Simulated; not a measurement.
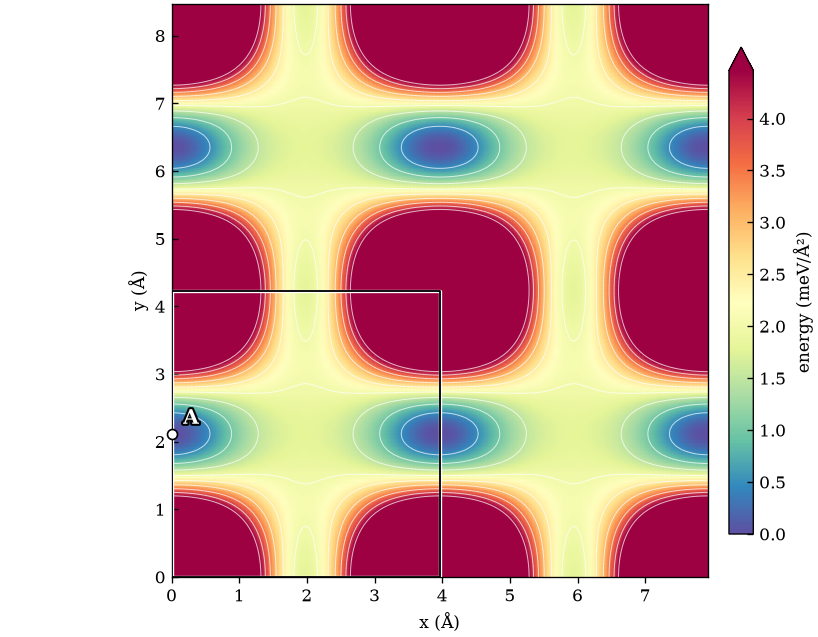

A bilayer of two GeSe sheets (8 atoms in the cell). The upper layer of a bilayer is slid over the lower one; relaxed at each slide: nothing; the origin of the map has Se6 above Se3; the distance between the facing planes is held at 3.11 Å. Places are given modulo a cell vector. The map is drawn in real space over the plane of the slide. The grid has 6 × 6 points; 16 points were computed and 20 follow by symmetry. Energies are in meV/Å², from the lowest grid point. At a held distance the lowest stacking need not be the one that binds best once the distance relaxes. These are results of DFT PBE+D3(BJ), scalar-relativistic, plane waves, PAW, not measurements. Settings: cutoff 420 eV, k-mesh 7×6×1, gaussian smearing 0.05 eV, no spin polarisation.

Drawn: a smooth colour map with a few white contour lines, the outline of one cell of the 2 × 2 shown, one colour for all values above the top of the scale, the point A. Between grid points the surface is interpolated.

What is the easiest way out of the well at A, and how high is the barrier?

The easiest path leads from the well at (0/6, 3/6) of the cell vectors to its copy one period on. Its highest point lies about 1.8 meV/Å² above the bottom of the first well on the interpolated surface, at (3/6, 3/6) of the cell vectors. This is the barrier on the constrained surface; relaxing the other coordinates would change it.

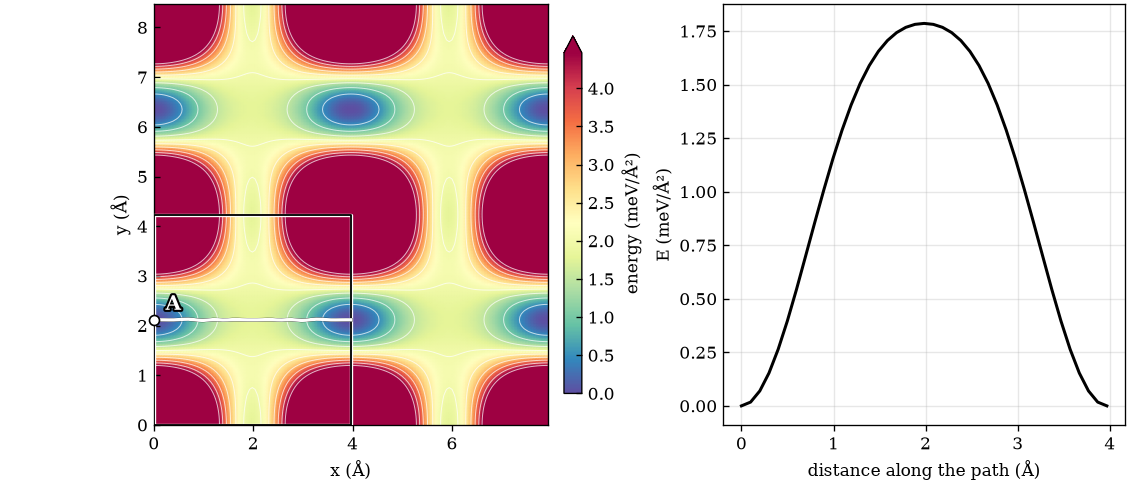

Drawn: a smooth colour map with a few white contour lines, a line along the lowest path, the outline of one cell of the 2 × 2 shown, one colour for all values above the top of the scale, the energy along the path at the right. Between grid points the surface is interpolated.

PAW datasets: the set soft_1.

The run behind this (8 atoms in its input) took 9 min of wall time on 2 threads of Arm Neoverse V2. Launch command: `dft run input.yaml --threads 2 --pin off --max-ram 6144MiB --backend cpu --events-out ev --progress --plain --runs-dir out`. The host was shared with other jobs. The program was a development build.
